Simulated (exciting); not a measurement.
System: Hf, space group P6/mmm (No. 191).

Starting cell:
```cif
data_structure
_symmetry_space_group_name_H-M 'P 1'
_symmetry_Int_Tables_number 1
_cell_length_a 4.9623
_cell_length_b 4.9623
_cell_length_c 3.0862
_cell_angle_alpha 90.000
_cell_angle_beta 90.000
_cell_angle_gamma 120.000
_cell_volume 65.82
loop_
_atom_site_label
_atom_site_type_symbol
_atom_site_fract_x
_atom_site_fract_y
_atom_site_fract_z
_atom_site_occupancy
Hf1 Hf 0.00000 0.00000 0.00000 1
Hf2 Hf 0.33333 0.66667 0.50000 1
Hf3 Hf 0.66667 0.33333 0.50000 1
```

How it was computed, with exciting sodium: all-electron LAPW DFT, no spin polarisation; energies at scaled volumes of the given cell, shape and fractions fixed, counted from the fit's minimum, third-order Birch-Murnaghan fit. Level: PBEsol.

```csv
setting,value
k mesh,6×6×9
occupations,Fermi–Dirac
smearing width,0.05 eV
potentials,"all electron LAPW+lo, shipped species files"
program settings,rgkmax 9
```

What does the calculation give for the energy against volume? The volume takes the values 20.62, 21.06, 21.50, 21.94, 22.38, 22.82, 23.25 Å³/atom.

A third-order Birch–Murnaghan fit gives V0 = 21.40 Å³/atom, B0 = 114 GPa and B′ = 3.2. The energy is 10.49 meV/atom at volume 20.62 Å³/atom and 50.95 meV/atom at 23.25 Å³/atom; the lowest computed point is at volume 21.50 Å³/atom (−0.05 meV/atom).

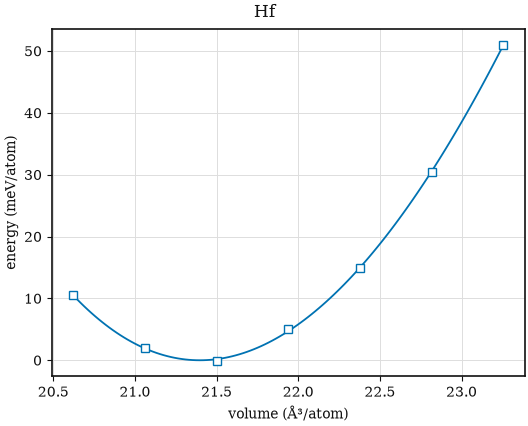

Note: the atomic fractions, and in a volume scan the shape, are frozen while scaling, which makes layered, chain and framework solids too stiff.

Run times: 7 of the runs behind this (PBEsol equation of state; inputs of 3 atoms) took 3.4 to 4.4 min of wall time each (median 3.8 min), on one thread of Arm Neoverse V2. Launch command: `OMP_NUM_THREADS=1 exciting_smp`. The hosts were shared with other jobs, which can slow a run.
